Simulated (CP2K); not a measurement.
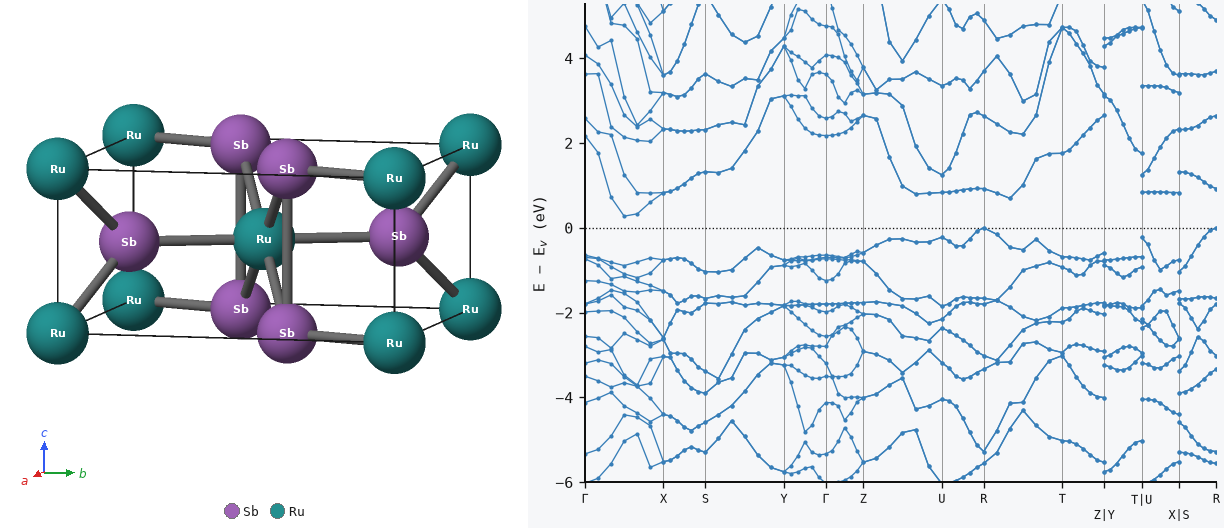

Band structure, beside the structure. Energies are counted from the top of the valence band. The path has few k points, so lines between them are rough.

Structure: RuSb₂, space group Pnnm, 6 atoms in the cell; a = 5.95 Å, b = 6.67 Å, c = 3.18 Å, α = 90.00°, β = 90.00°, γ = 90.00°.

Level of theory: r2SCAN, POTENTIAL_UZH Sb GTH-SCAN-q5, Ru GTH-SCAN-q16; TZVP-MOLOPT-SCAN-GTH basis, no spin polarisation, no spin-orbit coupling, 5×4×8 k mesh, Fermi-Dirac smearing of 0.05 eV; code CP2K.

Question: Is there a gap? Give its size, its kind and where the band edges lie.

Answer: The bands leave a gap. The gap along this path is 0.28 eV and indirect, from the valence-band top at R to the conduction-band bottom between Γ and X; the smallest direct gap is 0.93 eV, at R.

Question: How much do the top valence band and the lowest conduction band disperse along the path?

Answer: The top valence band spans 1.0 eV and the lowest conduction band 2.8 eV.

Question: What are the direct gaps at T, S and R?

Answer: The direct gaps are 2.44 eV at T, 2.35 eV at S and 0.93 eV at R.

Question: How many bands meet at the valence-band top?

Answer: Two bands meet at the valence-band top at R: it is doubly degenerate (spin aside).

The basis of atomic orbitals isn't converged, which shifts gaps and empty levels. Spin-orbit coupling is left out, which matters for Sb. LDA, GGA and most meta-GGA functionals understate gaps. The cell is at 4 GPa in this functional and basis. In reduced coordinates of the cell that was run, X is (0, 0, 0.5), S is (0.5, 0, 0.5), Y is (0.5, 0, 0), Z is (0, 0.5, 0), U is (0, 0.5, 0.5), R is (0.5, 0.5, 0.5) and T is (0.5, 0.5, 0).

Time and hardware: the r2SCAN band structure behind this (6 atoms in its input) took 51 s (wall time) on 3 MPI ranks of Arm Neoverse V1. The command was `OMP_NUM_THREADS=1 mpirun -n 3 cp2k.psmp -i sb2ru_bands.inp -o sb2ru_bands.out`. The host was shared with other jobs, which can slow a run.
